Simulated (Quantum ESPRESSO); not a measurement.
**A series of single points on C**

System: C (P6₃/mmc, 4 atoms in the cell).
Method: Kohn-Sham DFT of a periodic cell, PBE, SSSP 1.3 efficiency PBE, no spin polarisation (Quantum ESPRESSO 7.5).

The 7 runs differ only in the geometry, by an even scaling of the cell at fixed fractional positions. The structure derives from an entry of the Crystallography Open Database.

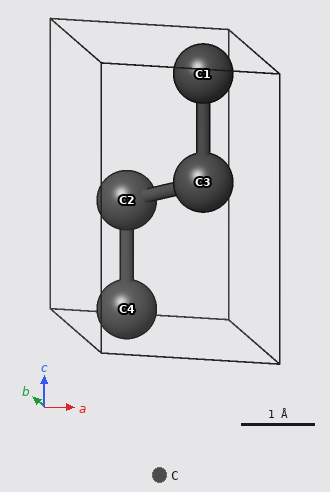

Figure 1. The structure of run 4 (ball-and-stick view of the cell of the calculation, seen slightly off an axis; atoms are numbered from 1 in the order of the input).

### Input of run 4
```
&CONTROL
  calculation = 'scf'
  prefix = 'pwscf'
  outdir = './tmp'
  pseudo_dir = './pseudo'
  tprnfor = .true.
  tstress = .true.
  disk_io = 'nowf'
/
&SYSTEM
  ibrav = 0
  nat = 4
  ntyp = 1
  ecutwfc = 55
  ecutrho = 440
  nbnd = 14
  occupations = 'smearing'
  smearing = 'fd'
  degauss = 0.00367493
/
&ELECTRONS
  conv_thr = 8d-10
  electron_maxstep = 120
  mixing_beta = 0.5
/
ATOMIC_SPECIES
C     12.0110 C.pbe-n-kjpaw_psl.1.0.0.UPF
CELL_PARAMETERS angstrom
   2.5221000000    0.0000000000    0.0000000000
  -1.2610500000    2.1842026709    0.0000000000
   0.0000000000    0.0000000000    4.1186000000
ATOMIC_POSITIONS crystal
C      0.6666666667    0.3333333333    0.9375000000
C      0.3333333333    0.6666666667    0.4375000000
C      0.6666666667    0.3333333333    0.5625000000
C      0.3333333333    0.6666666667    0.0625000000
K_POINTS automatic
12 12 7 0 0 0
```

Command:
```bash
OMP_NUM_THREADS=1 pw.x -in pw.in > pw.out
```

Lattice vectors (Å) and fractional positions of run 4:
```
   2.522100    0.000000    0.000000
  -1.261050    2.184203    0.000000
   0.000000    0.000000    4.118600
C   0.666667  0.333333  0.937500
C   0.333333  0.666667  0.437500
C   0.666667  0.333333  0.562500
C   0.333333  0.666667  0.062500
```

Run 6 differs from it as follows:
```diff
-   2.5221000000    0.0000000000    0.0000000000
-  -1.2610500000    2.1842026709    0.0000000000
-   0.0000000000    0.0000000000    4.1186000000
+   2.5552893324    0.0000000000    0.0000000000
+  -1.2776446662    2.2129454759    0.0000000000
+   0.0000000000    0.0000000000    4.1727983206
```

### Results, with one run withheld

| run | volume per atom (Å³) | free energy per atom, from the lowest run given (meV) | pressure (GPa) | gap on the mesh (eV) |
| --- | --- | --- | --- | --- |
| 1 | 5.332 | 39.31 | 34.41 | 3.18 |
| 2 | 5.445 | 18.77 | 23.07 | 3.25 |
| 3 | 5.559 | 5.90 | 12.75 | 3.32 |
| 4 | 5.672 | 0.00 | 3.35 | 3.39 |
| 5 | 5.786 | 0.45 | −5.20 | 3.45 |
| 6 | 5.899 | ? | ? | ? |
| 7 | 6.012 | 18.18 | −20.08 | 3.57 |

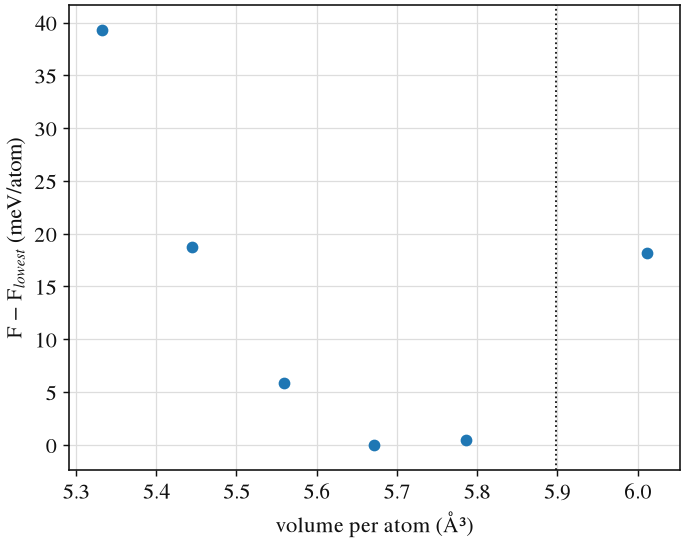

Figure 2. Free energy per atom of the runs given; the dotted line marks run 6.

Estimate the energy of run 6 from the others.

A cubic polynomial in V^(−2/3) (the Birch–Murnaghan form), fitted to the 6 runs given, misses them by at most 0.04 meV per atom. With x = V^(−2/3) − 0.31609 Å⁻², it reads F = 1.5385 + 1221.3 x + 1.7791e+05 x² − 77445 x³ (meV per atom). At run 6 it gives 6.71 meV per atom, and the run itself gives 6.68. The slope of the fit gives a pressure −dF/dV of −12.67 GPa there, and the run prints −12.99 GPa. The two needn't agree exactly: the fit is approximate, and the printed stress carries an error of its own. The fit has its minimum at 5.720 Å³ per atom, where V d²F/dV² gives 435 GPa. Cell shape and fractional positions are held, so this is the stiffness under even scaling; the relaxed bulk modulus wasn't computed. The gap on the mesh goes, without turning, from 3.18 eV in run 1 to 3.57 eV in run 7; run 6 has 3.51 eV. These are gaps of this functional on this mesh, which can miss the band edges; they aren't the measured gap.

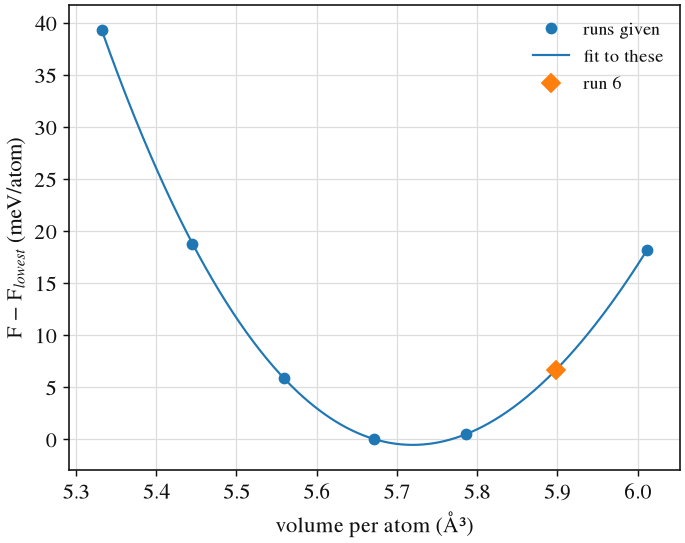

Figure 3. The fit and the withheld run.

### Some lines of the output (run 6)
```
[...]
     unit-cell volume          =     159.2336 (a.u.)^3
     number of k points=    76  Fermi-Dirac smearing, width (Ry)=  0.0037
     total energy              =     -73.72660054 Ry
     total energy              =     -73.72065442 Ry
     total energy              =     -73.72360654 Ry
     total energy              =     -73.72367464 Ry
     total energy              =     -73.72368425 Ry
     total energy              =     -73.72368445 Ry
     the Fermi energy is    14.3119 ev
!    total energy              =     -73.72368447 Ry
     The total energy is F=E-TS. E is the sum of the following terms:
     Computing stress (Cartesian axis) and pressure
          total   stress  (Ry/bohr**3)                   (kbar)     P=     -129.90
```

Time and hardware: 6 timed runs behind this (PBE single point; inputs of 4 atoms) took 11 to 12 s of wall time each (median 11 s), on one thread of Intel Xeon Platinum 8488C (Sapphire Rapids). The hosts were shared with other jobs, which can slow a run.
